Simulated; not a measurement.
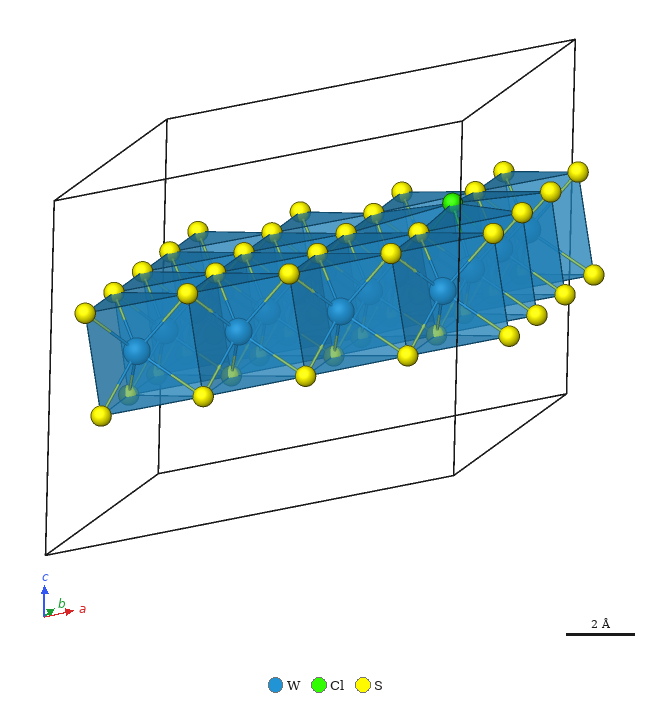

**Figure 1.** The structure as given in the input (polyhedral view of the cell of the calculation, with the vacuum cut short, seen slightly off an axis; polyhedra are completed across the faces of the cell).

# Single-point calculation, with input and output: W16S31Cl (part 1 of 2)

The run: single-point calculation of W16S31Cl (defect cell, 48 atoms in the cell). Method and program: DFT PBE, scalar-relativistic, plane waves, PAW, spin-polarised.

The structure derives from a Materials Project entry.

What the program printed
```
Warning: the band count 227 (scf.n_extra_bands) hosts the net moment |M| = 0.6200 μB (N_el = 417) but caps the reachable moment at 2·n_bands − N_el = 37.0000 μB, below the 257 bands that the automatic rule leaves for it — a moment growing past the seed, or the majority channel's smearing tail, pins there with fewer empty majority states than that count leaves; raise or omit scf.n_extra_bands unless the cap is intended
Warning: checkpoint.read: spin seed differs: saved 26e406184888…, current b37051914b4e…; the loaded state replaces the seed-built initial guess (but the starting_ns of a DFT+U solve that opens without the state's occupation matrices), so the run may converge into the producing seed's basin, or, where the symmetry group that follows from this deck's starting moments and starting_ns does not hold the saved magnetisation, lose that magnetisation at its first build. Where atoms have moved since the state was saved, this difference can also decide whether moments are moved with them. A self-consistent run of this deck without the state starts from its starting moments and, under a DFT+U term, its starting_ns
scf.n_extra_bands = 18 over 209 filled bands (N_el = 417.0): the run solves 227 bands
Engine: dft, aarch64-unknown-linux-gnu
Pseudopotentials: kind: paw
Pseudopotential: W, paw, valence charge 14, recommended cutoff 420 eV (normal), W.paw
Pseudopotential: Cl, paw, valence charge 7, recommended cutoff 420 eV (normal), Cl.paw
Pseudopotential: S, paw, valence charge 6, recommended cutoff 420 eV (normal), S.paw
Functional definition: PBE
  parameter kappa = 0.804
  parameter beta = 0.06672455060314922
  exchange = pbe_x(kappa = kappa, mu = beta*pi^2/3)
  correlation = pbe_c(beta = beta)
Crystal: 48 atoms, lattice volume = 2380.396 Å³
Basis set: ecut = 420 eV, 46563 PW (Γ), exchange–correlation on 180×180×240 points (8 copies of the dense FFT grid, shifted against one another)
Bands: 227, of which v1, the nominal top of the filled ones, is band 209 counted from 1 (208 counted from 0)
Symmetry: 1 space group operations
Space group: P1 (ITA 1), of the structure as read, at distance tolerance 1.3e-4 Å
Magnetic group: BNS 1.1 (UNI 1), of the structure as read, at distance tolerance 1.3e-4 Å
k-points: 1
Non-local potential: W, projectors of the file, l = 0: 3, l = 1: 2, l = 2: 2, l = 3: 1
Non-local potential: Cl, projectors of the file, l = 0: 2, l = 1: 2, l = 2: 2
Non-local potential: S, projectors of the file, l = 0: 2, l = 1: 2, l = 2: 2
PAW form: soft (Blöchl's): semilocal exchange-correlation on the pseudo side does not see the compensation charge
PAW one-centre angular grid: W, 590 points (default); XC on 64 Gauss nodes
PAW one-centre angular grid: Cl, 110 points (default); XC on 64 Gauss nodes
PAW one-centre angular grid: S, 110 points (default); XC on 64 Gauss nodes
Initial density: read from a saved state, or passed on in memory by an earlier SCF of this step, an earlier step, the calling program or the single point that the run made first
Stability of the state it starts from, as read at its close in the collinear treatment: not read negative (Ritz values of 1 − χ₀K, real part plus size of imaginary part, from 1.0 to 1.1, by its mixing steps under no symmetry); its run was given moments
Starting moments: Σ|m| = 0.66 μB on 16 of 48 sites; this step starts from the density that it was given
Initial wavefunctions: pseudopotential atomic-orbital guess
Functional: x = pbe(κ = 0.804, μ = 0.2195149727645171), c = pbe(β = 0.06672455060314922)
iter 1 solved again at ethr=3.76e-7 eV; its pass at ethr=3.10e-3 eV (dr2=1.57e-3 eV) is discarded
SCF iter   1: F=—  HF=-195239.492841 eV  |F-HF|=—  |Δ(HF+E_count)|=         —  Δρ=7.97e-7 (↑7.97e-7 ↓7.60e-7)  dr2=1.56e-7  dr2_m=2.92e-10  M=1.000 μB ∫|m|=1.205 μB  β_m=0.30  ethr=3.76e-7  ⟨swp⟩=6.0  Hψ=3788  notcnv=0
eigensolver tolerance schedule: the retry pair's looser diagonalisation over-reported the residual by 10081.77 of it (diagonalisation noise at an unbounded share of the residual, at the tolerance the schedule requests for it); recorded, not acted on — ethr = c·dr2/N_el stays at c = 1.0e-1
preconditioner: auto → Resta (q_TF=auto, 2.041 Å⁻¹)  ε∞=3.8  [insulator: Δε(μ)=0.401 eV  Ē_g=7.788 eV  σ=0.050 eV  W_gap=1.00  n_scr=334 (ndim 8)  ℏωp=12.9 eV  f_vac=0.609  D(μ)=0.00/eV (n_scr^D=0)  ε∞_Penn≈3.8  vacuum switching on, ρ_ref=4.4e-3 e/Å³]
spin=Collinear: Resta preconditioning applied to the charge; magnetization (m = ρ↑ − ρ↓) channel mixes plain (no charge-response kernel on spin).
SCF iter   2: F=—  HF=-195239.491268 eV  |F-HF|=—  |Δ(HF+E_count)|=   1.57e-3  Δρ=4.63e-7 (↑4.40e-7 ↓4.63e-7)  dr2=5.52e-8  dr2_m=1.00e-10  M=1.000 μB ∫|m|=1.205 μB  β_m=0.25  ethr=2.40e-11  ⟨swp⟩=10.5  Hψ=2969  notcnv=0
SCF iter   3: F=-195239.491268 eV  HF=-195239.491268 eV  |F-HF|=8.96e-9  |Δ(HF+E_count)|=   5.97e-9  Δρ=2.63e-7 (↑2.53e-7 ↓2.63e-7)  dr2=1.39e-8  dr2_m=8.45e-11  M=1.000 μB ∫|m|=1.205 μB  ethr=1.32e-11  ⟨swp⟩=2.0  Hψ=1170  notcnv=0
SCF 1 converged in 3 iterations: F = -195239.491268 eV  dr2 = 1.39e-8
  greatest PAW one-centre occupation: 1.000 electrons in one spin orbital (limit 2), on the W atom at site 8 (counted from 0), in its partial waves of l = 0
NSCF: frozen V_eff on 1 k-points
SCF converged after 3 iterations
Magnetization: 1.0000 μB (209.0000 up, 208.0000 down)
Absolute magnetization: 1.2068 μB (∫|ρ↑−ρ↓|, with the PAW one-centre terms)
Spin contamination: 0.0048 ħ² per cell (⟨S²⟩ above its minimum at these occupations)
Per-site moments (μB) at R_I (Å): [(-0.007796895632378389, 0.9931699489260895), (0.050080464594684695, 0.9943381652709637), (-0.000755655718899141, 0.9963640479548029), (0.00040430854986513956, 0.994947271604393), (0.010920878191650675, 0.9955515105041478), (-0.008767743629395332, 0.9933408633843882), (-0.0007826136651952849, 0.9965095557162245), (0.011525045151794313, 0.9956889662736537), (0.3498923326313093, 0.9802979080191953), (0.05081705308069223, 0.9936592827885643), (0.0005614225865896522, 0.9967323516695433), (0.0025205264159419037, 0.9965266145876625), (0.0029667108840637888, 0.993423476271299), (0.002661113988848999, 0.9964558759441918), (0.013338567511248775, 0.9956274348957164), (0.002247832119570559, 0.9935532832005436), (0.08613884791711002, 1.029752764936622), (0.0003797261030119643, 0.9935532832005436), (0.00020701740210932654, 0.993423476271299), (0.003537197149958584, 0.9963339655483657), (0.00012353112140010055, 0.9968313633240256), (-0.0005543504787655467, 0.9963640479548029), (8.141703417925746e-5, 0.9965236674325861), (0.008458740212987254, 0.9933408633843882), (0.011656415542330404, 0.9954293025686294), (0.00011543517080131494, 0.9965095557162245), (0.0034083427117539283, 0.9960678530921979), (0.008904158666539597, 0.9931699489260895), (-0.00012734578886044066, 0.9967323516695433), (8.07589148501828e-5, 0.9967483016204084), (0.012297480171261187, 0.9950311156373375), (-0.0003840920792504214, 0.994947271604393), (0.005659297816185771, 0.9833580068365794), (0.0023409611970703586, 0.9802979080191953), (0.0050624820329619674, 0.9965683108471528), (0.00020586382073751599, 0.9966359369485613), (0.0001942285587141397, 0.9955515105041478), (-0.00030107399757846933, 0.9973109200729804), (0.0017019734095225602, 0.9956274348957164), (0.00027966952364654347, 0.9974034512729137), (0.005970404204823357, 0.9851569688632661), (0.004636468771351386, 0.9956786194810451), (0.0010913400481644274, 0.9936592827885643), (0.00013267565765133482, 0.9956391750069865), (0.001141472959794322, 0.9943381652709637), (0.00026633753592247226, 0.9973718265010375), (-0.00034437055310775576, 0.9974155474585528), (0.000179020299597809, 0.996596090761829)]
Free energy (F): -195239.491268 eV
Harris-Foulkes:  -195239.491268 eV  (|F-HF|=8.96e-9)
Internal energy: -195239.491268 eV  (E = F + TS)
E sigma→0 (E₀):  -195239.491268 eV
Fermi energy:    1.896202 eV
--- Per-component energies (eV) ---
  E_band       = -7456.516626
  E_kinetic    = 10697.560017
  E_local      = -198241.083155  (includes V_loc(G=0)·N_el)
  E_nonlocal   = 917.908809
  E_hartree    = 93993.111374
  E_xc         = -7396.519266
  E_vxc        = -6664.199946  (∫ρ·V_xc dr)
  E_paw        = -156268.442321  (= ΣΔE_a)
  E_vpaw       = -2152.885806  (= ΣTr[D̂ρ^β])
  E_aug_tail   = -0.000867  (compensation charges beyond the density's cutoff)
  E_ewald      = 61057.974140
  E_smearing   = -0.000000  (= −TS)
  E_closure    = 0.000000  (closes the sum)
  Σ components = -195239.491268   (vs F -195239.491268, Δ=0.00e0)
--- Forces (eV/Å), atoms counted from 1 ---
  atom   1  W     -0.00612644     0.00841768    -0.00372386
  atom   2  W     -0.02462706     0.01056913     0.00605068
  atom   3  W      0.01198654     0.00194060     0.00392470
  atom   4  W      0.00613054    -0.00321999    -0.00138841
  atom   5  W      0.00127439     0.00205048     0.00350700
  atom   6  W     -0.00131588    -0.01351788    -0.00218884
  atom   7  W     -0.00071941    -0.00207266    -0.00130367
  atom   8  W      0.00311650     0.00335508     0.00826166
  atom   9  W      0.04419219    -0.00159000    -0.01696440
  atom  10  W      0.02220085    -0.02322043     0.04004030
  atom  11  W     -0.01126105     0.00570749     0.00547541
  atom  12  W     -0.00072109     0.00387013    -0.00037698
  atom  13  W      0.00273119    -0.00804775     0.00375825
  atom  14  W     -0.00146171     0.00129043     0.00180275
  atom  15  W      0.00267180    -0.00303576     0.00340655
  atom  16  W      0.00170799     0.00351892     0.00505521
  atom  17  Cl    -0.02857559    -0.00416934    -0.04899200
  atom  18  S      0.00774132     0.01672264    -0.00728646
  atom  19  S      0.00365440     0.00412157    -0.00715292
  atom  20  S     -0.00497725     0.00502038     0.00294831
  atom  21  S     -0.00002746     0.00215359     0.00119669
  atom  22  S     -0.00572203     0.00190868    -0.00023560
  atom  23  S     -0.00521631     0.00124577     0.00214089
  atom  24  S      0.00313261    -0.00104065     0.00832079
  atom  25  S      0.00126085     0.00121898     0.00459399
  atom  26  S     -0.00238546     0.00109250     0.00144954
  atom  27  S      0.00179384    -0.00102268    -0.00221387
  atom  28  S     -0.00766480    -0.00945901     0.00764300
  atom  29  S      0.00399903    -0.00141869     0.00450921
  atom  30  S      0.00104683    -0.00037560     0.00251671
  atom  31  S     -0.00173884    -0.00813076    -0.00613838
  atom  32  S     -0.00296070     0.00051932     0.00591688
  atom  33  S     -0.01773407     0.00094674     0.00984681
  atom  34  S     -0.00628633    -0.00083967     0.00531161
  atom  35  S      0.00320768    -0.00959062    -0.00693933
  atom  36  S      0.00287531    -0.00566751     0.00195531
  atom  37  S      0.00228414    -0.00194757    -0.00342764
  atom  38  S      0.00626168     0.00109957    -0.00174861
  atom  39  S      0.00324796    -0.00174245     0.00084457
  atom  40  S     -0.00241762     0.00358889    -0.00365092
  atom  41  S     -0.01469087    -0.00135379    -0.00245681
  atom  42  S     -0.00339560     0.00833708    -0.00578134
  atom  43  S     -0.00521834     0.01334812     0.00414811
  atom  44  S      0.00175446    -0.00021472    -0.00174838
  atom  45  S      0.01011410    -0.00065788    -0.00852378
  atom  46  S      0.00049734    -0.00484740    -0.00513177
  atom  47  S      0.00656692     0.00698804    -0.00468360
  atom  48  S     -0.00020478    -0.00184826    -0.00259887
  max |Σ_I F_I| component: 3.15e-5 eV/Å
--- Band table (eV) ---
```

Timing: the run behind this (48 atoms in its input, 3 SCF iterations) took 60 s of wall time on 4 threads of Arm Neoverse V2, with a peak memory of 4.8 GiB. The command was `dft run input.yaml --threads 4 --pin off --max-ram 10240MiB --backend cpu --events-out ev --progress --plain --runs-dir out`. The machine was shared with other jobs. The program was a development build.
